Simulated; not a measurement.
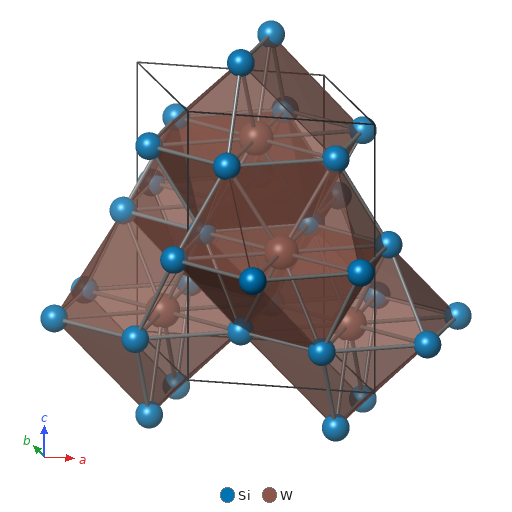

System: Si₂W, space group P6_222 (No. 180). The picture shows the cell.

Starting cell:
```
CELL_PARAMETERS angstrom
4.57609 0.00000 0.00000
-2.28804 3.96301 0.00000
0.00000 0.00000 6.60331
ATOMIC_POSITIONS crystal
Si 0.83618 0.67236 0.50000
Si 0.16382 0.83618 0.83333
Si 0.67236 0.83618 0.16667
Si 0.16382 0.32764 0.50000
Si 0.83618 0.16382 0.83333
Si 0.32764 0.16382 0.16667
W 0.00000 0.50000 0.16667
W 0.50000 0.50000 0.83333
W 0.50000 0.00000 0.50000
```

Calculation: all atoms of one element of a crystal moved along a line, all else fixed, by plane-wave density functional theory with PAW datasets, free energies less that of the undisturbed cell, pressure positive in compression; scalar-relativistic. Level: PBEsol, no spin polarisation.

| setting | value |
| --- | --- |
| wave cutoff | 420 eV |
| k mesh | 12×12×6 |
| occupations | Gaussian |
| smearing width | 0.15 eV |
| k shift | (0, 0, 0) (mesh steps) |
| start | relaxed |
| moved element | W |
| direction | (0.7071, 0.7071, 0) (Cartesian unit vector) |

Describe the result: the energy change, force along the direction (sum over moved atoms) and pressure against displacement. The displacement takes the values −0.500, −0.250, 0.000, 0.375 Å.

The energy rises on both sides of the starting structure, which is therefore the lowest of these points. The energy change is 5.44 eV/cell at displacement −0.500 Å and 2.84 eV/cell at 0.375 Å; the lowest computed point is at displacement 0.000 Å (0.00 eV/cell), and no other minimum shows. The force along the direction (sum over moved atoms) falls from 25.4 eV/Å at displacement −0.500 Å to −16.7 eV/Å at 0.375 Å, and changes sign near 0.00 Å. The pressure goes from 22.8 GPa at displacement −0.500 Å to 12.6 GPa at 0.375 Å, not monotonically, with a low of 0.0 GPa at 0.000 Å.

| displacement (Å) | energy change (eV/cell) | force along the direction (sum over moved atoms) (eV/Å) | pressure (GPa) |
| --- | --- | --- | --- |
| −0.500 | 5.44 | 25.4 | 22.8 |
| −0.250 | 1.19 | 10.0 | 5.6 |
| 0.000 | 0.00 | 0.0 | 0.0 |
| 0.375 | 2.84 | −16.7 | 12.6 |

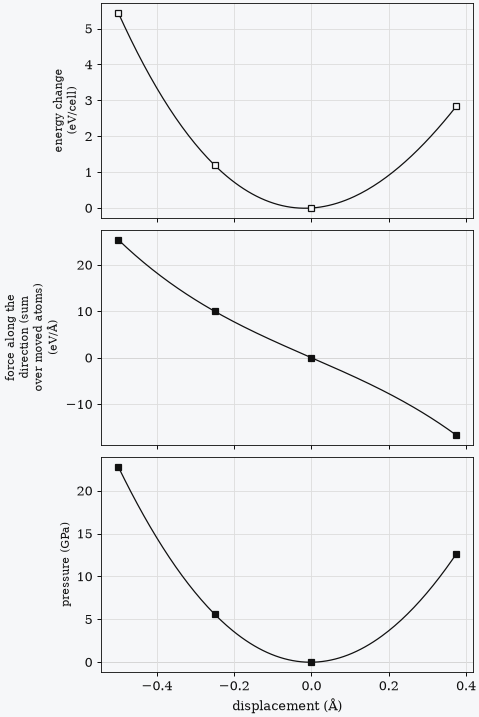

Timing: 4 of the runs behind this (PBEsol single point; inputs of 9 atoms) took 12 s to 1.8 min of wall time each, on 2 threads of Intel Xeon Platinum 8175M (Skylake/Cascade Lake). Launch command: `dft run input.yaml --threads 2 --pin off --max-ram 5120MiB --backend cpu --events-out ev --progress --plain --runs-dir out`. The hosts were shared, so the times are rough. The program was a development build.
